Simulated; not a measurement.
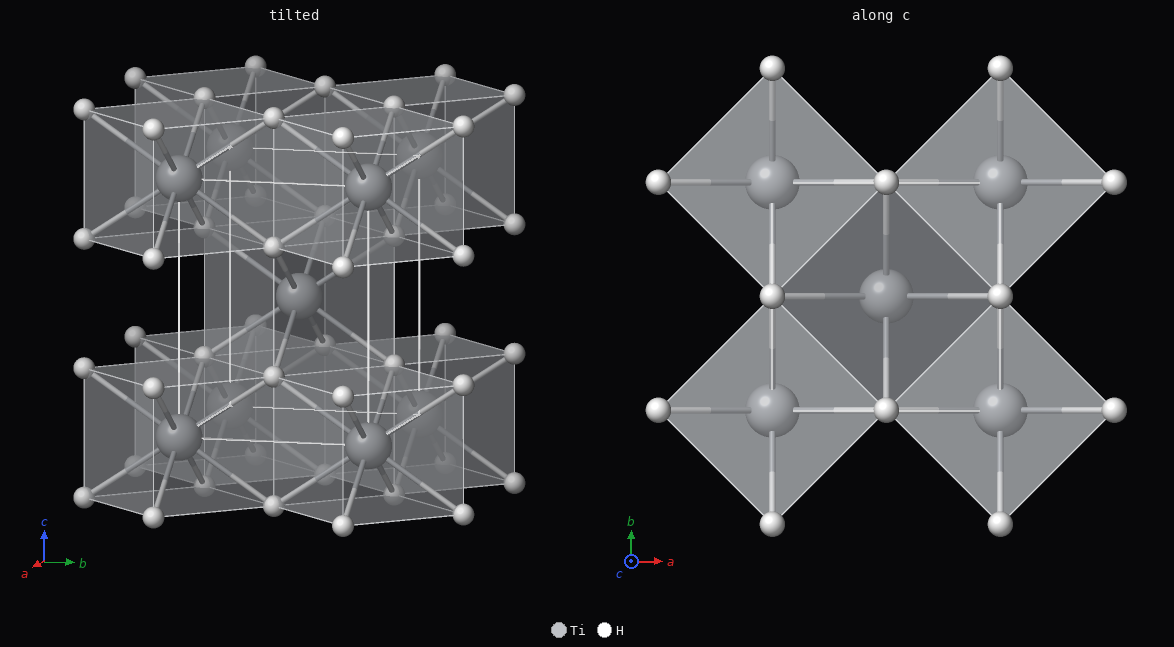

The image is a polyhedral drawing of a crystal, viewed slightly off an axis and along the c axis. The frame is the conventional unit cell; atoms at its boundary are shown with their periodic copies. A few atoms beyond the faces are included.

TiH2, space group I4/mmm (No. 139), a = 3.45 Å, b = 3.45 Å, c = 4.61 Å, α = 90.00°, β = 90.00°, γ = 90.00°.

Computational set-up: DFT PBEsol, scalar-relativistic, plane waves, PAW, E_cut = 420 eV, k-points about 0.13 Å⁻¹ apart, Gaussian smearing of 0.15 eV, no spin polarisation.

**How large a gap does the method give, if there is one?**

A metal: bands cross the Fermi level.

**How far is the cell from zero pressure?**

The computed pressure is -24.1 GPa (stretched: it would shrink). The stress isn't hydrostatic: its largest component is 24.7 GPa in size.

The structure was taken from a structure as deposited in the Crystallography Open Database. The cell was then strained or its atoms displaced on purpose. It was run through an electronic-structure code as a DFT input.

At this level of theory the run's own cell isn't at rest (stretched, at -24 GPa), so its distances can differ from those at equilibrium, the more so the softer the solid.

Time and hardware: the PBEsol single point behind this (3 atoms in its input) needed 14 s of wall time on one thread of Arm Neoverse V1, with a peak memory of 0.44 GiB. Launch command: `dft run input.yaml --threads 1 --pin off --max-ram 2560MiB --backend cpu --events-out ev --progress --plain --runs-dir out`. The host was shared, and the program was a development build.
